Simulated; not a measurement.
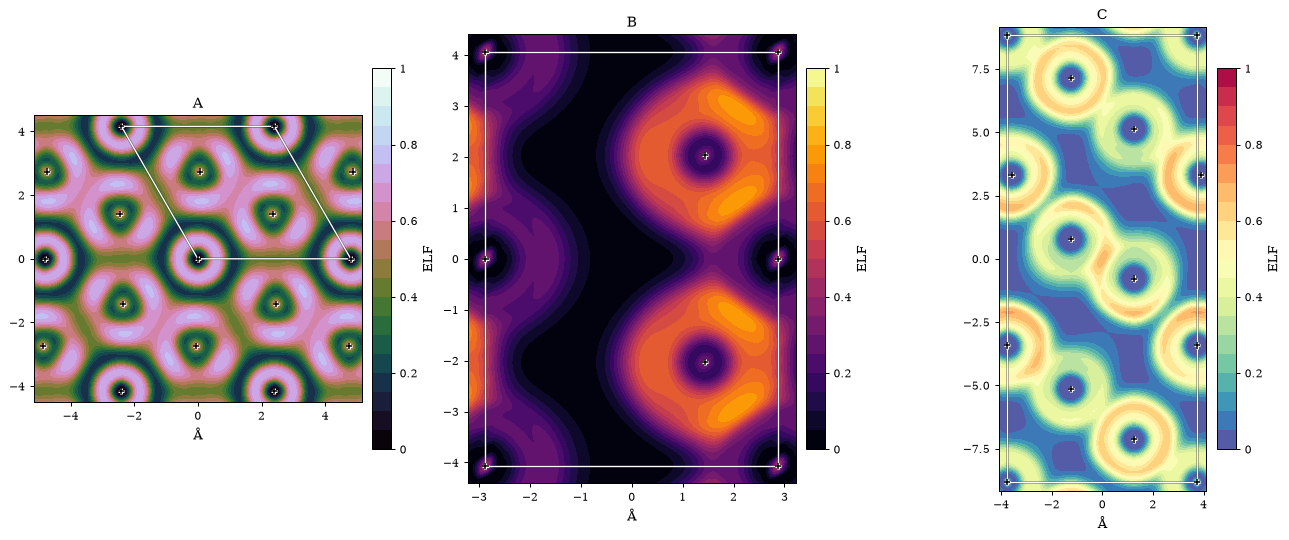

The electron localisation function of 3 systems, each on a plane through atoms (crosses mark nuclei in the plane).

These are results of an electronic-structure code, DFT PBE, scalar-relativistic, plane waves, PAW, not measurements.

System 1: GaAs, the (110) plane of the conventional cell. Space group F-43m.

System 2: TaSi2, the (001) plane of the conventional cell. Space group P6₂22; computed without spin polarisation.

```xyz
9
Lattice="4.8057 0.0000 0.0000 -2.4029 4.1619 0.0000 0.0000 0.0000 6.5973" Properties=species:S:1:pos:R:3 pbc="T T T"
Ta    2.4029    0.0000    3.2987
Ta    1.2014    2.0809    5.4978
Ta   -1.2014    2.0809    1.0996
Si    0.0000    1.3228    3.2987
Si    3.6601    0.6614    5.4978
Si    1.2573    3.5005    1.0996
Si    2.4029    2.8391    3.2987
Si   -1.2573    3.5005    5.4978
Si    1.1456    0.6614    1.0996
```

System 3: GeSb4Te4, the (010) plane of the conventional cell. Space group Cm; a structure from a database of computed crystals, not necessarily the ambient phase; changed on purpose from its base cell (atom 8 (Te) moved -0.200 A towards its neighbour atom 4 (Sb) at 3.028 A); not relaxed (largest force 0.6 eV/Å).

```
Ge Sb Te
1.0
     0.00000    7.49975    0.00000
    -4.32998    0.00000    0.00000
     0.00000    0.00000   17.64861
Ge Sb Te
2 8 8
Direct
  0.00000 0.00000 0.00000
  0.50000 0.50000 0.00000
  0.33333 0.00000 0.54410
  0.83333 0.50000 0.54410
  0.16667 0.50000 0.45590
  0.66667 0.00000 0.45590
  0.16667 0.50000 0.79077
  0.66667 0.00000 0.79077
  0.33333 0.00000 0.20923
  0.83333 0.50000 0.20923
  0.33333 0.00000 0.90452
  0.83333 0.50000 0.90452
  0.16667 0.50000 0.09548
  0.66667 0.00000 0.09548
  0.02202 0.00000 0.68757
  0.52202 0.50000 0.68757
  0.00000 0.00000 0.30603
  0.50000 0.50000 0.30603
```

Q: Match each panel to its system.

A: Panel A is system 2, TaSi2: the plane holds Ta and Si. Si–Si (2.65 Å): the ELF peaks at about 0.70 between the atoms. Panel B is system 1, GaAs: the plane holds Ga and As. Ga–As (2.49 Å): the ELF peaks at about 0.80 between the atoms, as expected for a shared electron pair. Panel C is system 3, GeSb4Te4: the plane holds Ge, Sb and Te. Sb–Sb (2.94 Å): the ELF peaks at about 0.70 between the atoms.

Wall time of the runs: PBE cell relaxation (2 atoms), 33 s on one thread of Arm Neoverse V2; PBE single point (2 runs, 9 atoms), 39 s to 3.3 min each on 2 threads of Intel Xeon at 2.5 GHz (Skylake/Cascade Lake). Launch command of the longest: `dft run input.yaml --threads 2 --pin off --max-ram 5120MiB --backend cpu --events-out ev --progress --plain --runs-dir out`. Each time covers all that its run computed. The hosts were shared, so the times are rough. The program was a development build.
